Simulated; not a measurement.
Convergence test: the k-point mesh is varied and all else is held.
WN2 (P6_3/mmc, 6 atoms in the cell); the program, DFT PBE, scalar-relativistic, plane waves, PAW; cutoff 420 eV, Gaussian smearing of 0.02 eV.
ΔE is the free energy less its value at the densest setting, 18×18×6.
Dashed lines or grey bands mark the tolerance: 1 meV/atom and 0.1 GPa.
On logarithmic panels, open markers lie below the reference value and filled ones above.
Values: 1×1×1, 3×3×1, 6×6×2, 6×6×4, 12×12×4, 12×12×6 and 18×18×6.

How do the results converge (to 1 meV/atom and 0.1 GPa)?

Answer. The free energy is within 1 meV/atom of the densest setting's value from 12×12×4 on. It is off by 1600 meV/atom at 1×1×1, 1.4 meV/atom at 6×6×2 and 1.3 meV/atom at 6×6×4. The pressure is within 0.1 GPa of the densest setting's value from 6×6×2 on. It is off by 38 GPa at 1×1×1 and 1.4 GPa at 3×3×1 (always above it). The system has a gap, so the error falls steeply with the mesh.

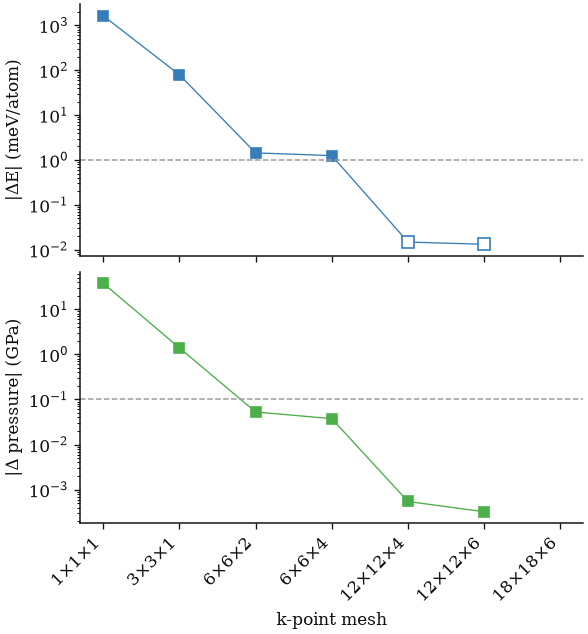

Cost: 7 timed runs behind this (PBE single point; inputs of 6 atoms) took 0.79 to 13 s of wall time each (median 2.6 s), on one thread of Intel Xeon Platinum 8259CL (Skylake/Cascade Lake) or Intel Xeon at 2.7 GHz. The hosts were shared with other jobs. The program was a development build.
